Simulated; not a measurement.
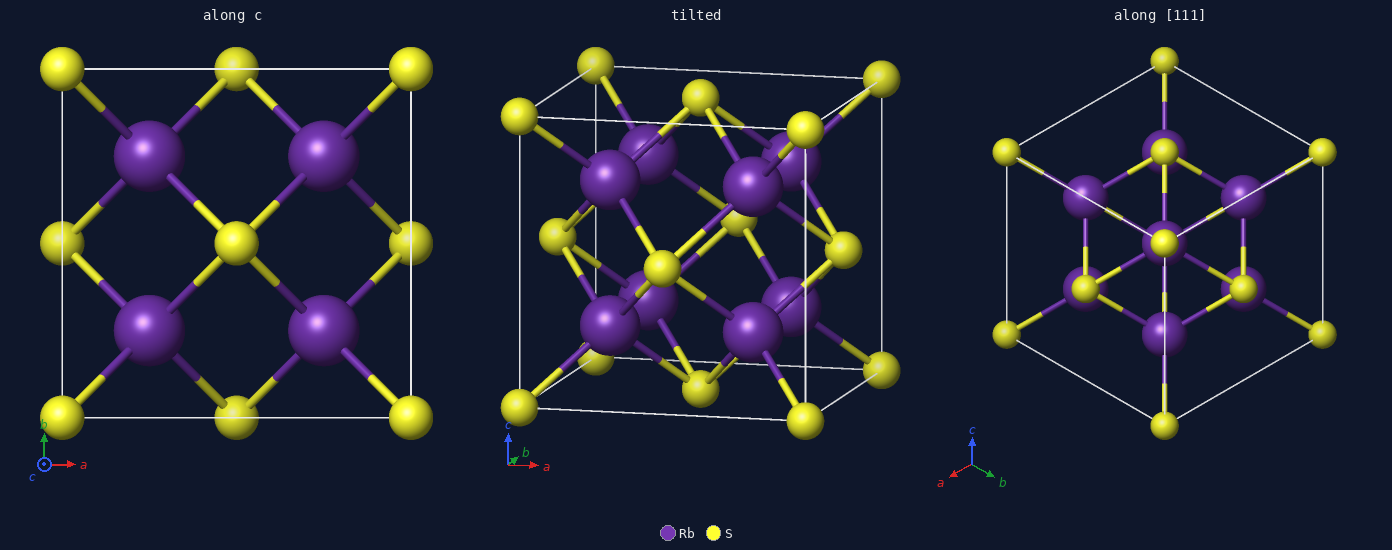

This ball-and-stick model is shown along the c axis, slightly off an axis and along [111]. Thin lines show the conventional unit cell, with boundary atoms drawn in all their periodic places.

Cell parameters: a = 7.73 Å, b = 7.73 Å, c = 7.73 Å, α = 90.00°, β = 90.00°, γ = 90.00°.

What ratio of elements does the structure have?

Answer. Rb$_{2}$S. The cell holds 8 Rb, 4 S, counting shared atoms by their share.

Lattice type?

Answer. Face-centred cubic.

Which of the 230 space groups is it?

Answer. Fm-3m (No. 225), with Rb on 8c and S on 4a.

Describe the connectivity.

Answer. The bonds build a three-dimensional framework.

The structure was taken from a structure as deposited in the Crystallography Open Database. The cell was then strained or its atoms displaced on purpose. A calculation with the program used it as input.

Time and hardware: the PBEsol single point behind this (3 atoms in its input) took 3.2 s of wall time on one thread (processor not recorded). The program was a development build.
